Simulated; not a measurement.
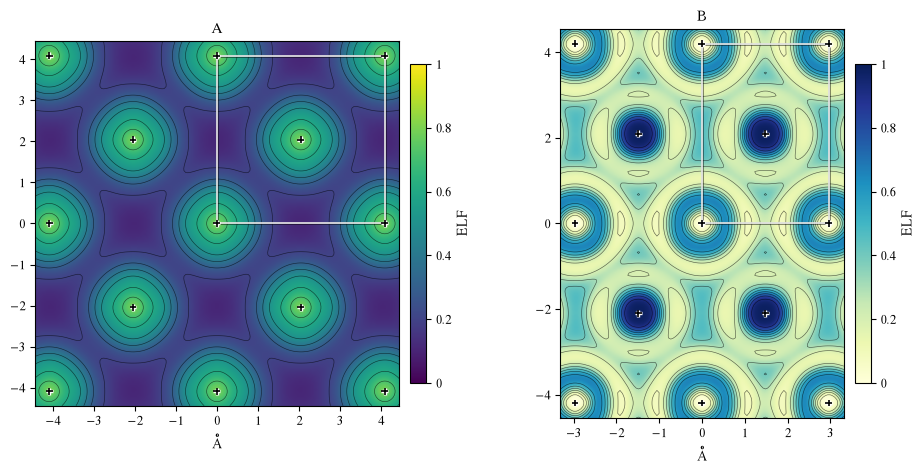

The ELF of 2 systems, each on a plane through atoms (crosses mark nuclei in the plane).

Computed with DFT, PBEsol, PAW with the program's default frozen-core files, scalar-relativistic.

System 1: TiCo, the (101̄) plane of the conventional cell. Space group Pm-3m; a cell that goes back to a database of computed crystals (as listed there, or changed since), not necessarily the ambient phase; computed pressure about −4 GPa in this cell; spin-polarised.

System 2: Au, the (100) plane of the conventional cell. Space group Fm-3m; computed without spin polarisation.

```xyz
4
Lattice="4.0910 0.0000 0.0000 0.0000 4.0910 0.0000 0.0000 0.0000 4.0910" Properties=species:S:1:pos:R:3 pbc="T T T"
Au    0.0000    0.0000    0.0000
Au    2.0455    2.0455    0.0000
Au    2.0455    0.0000    2.0455
Au    0.0000    2.0455    2.0455
```

Q: Which map belongs to which system?

A: Panel A is system 2, Au: the plane holds Au. Au–Au (2.89 Å): the ELF is about 0.20 at the midpoint: no localised pair shows between them. Panel B is system 1, TiCo: the plane holds Ti and Co. Ti–Co (2.57 Å): the ELF is about 0.25 at the midpoint: no localised pair shows between them.

Of two timed runs behind this, the shorter took 3.3 s of wall time and the longer 9.6 s, on one thread of Arm Neoverse V1. Launch command of the longer: `dft run input.yaml --threads 1 --pin off --max-ram 3072MiB --backend cpu --events-out ev --progress --plain --runs-dir out`. The hosts were shared with other jobs. The program was a development build.
